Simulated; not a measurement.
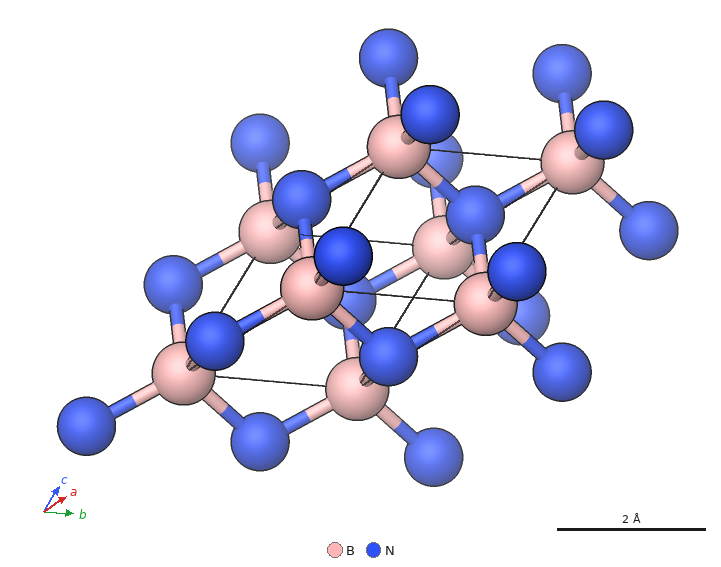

The crystal in a ball-and-stick representation, seen from a general direction. Lines trace the edges of the simulation cell. Bonded atoms from the next cells complete the picture.

The input:
```yaml
crystal:
  lattice:
    - [0.0, 1.7397931622, 1.7397931622]
    - [1.7397931622, 0.0, 1.7397931622]
    - [1.7397931622, 1.7397931622, 0.0]
  atoms:
    - { symbol: B, position: [0.0, 0.0, 0.0] }
    - { symbol: "N", position: [0.75, 0.75, 0.75] }
basis:
  ecutwfc: 420
kpoints:
  mp_grid: { grid: [12, 12, 12] }
hamiltonian:
  xc: pbesol
scf:
  occupations: { method: fixed }
output:
  eigenvalues: true
phonons:
  method: dfpt
  dielectric: true
  rigid_motions: translations
  eigenvectors: true
```
Run as:
```sh
dft run input.yaml --threads 1 --pin off --max-ram 3072MiB --backend cpu --events-out ev --progress --plain --runs-dir out
```

All computed values are from DFT PBEsol, scalar-relativistic, plane waves, PAW. Settings: plane waves up to 420 eV, k-grid 12×12×12, no spin polarisation.

How large a gap does the method give, if there is one?

Answer. An insulator at this level, with a gap of 4.40 eV on the k-mesh (the true edges may lie between mesh points, so the gap can be somewhat smaller).

How large is ε∞?

Answer. ε∞ averages 4.5.

Provenance: a structure listed in the Materials Project. The cell was then strained or its atoms displaced on purpose. It was the input of a calculation with the program.

The PBEsol phonon run behind this took 6 s on one thread of Intel Xeon 6975P-C (Granite Rapids), with a peak memory of 0.43 GiB. The host was shared, and the program was a development build.
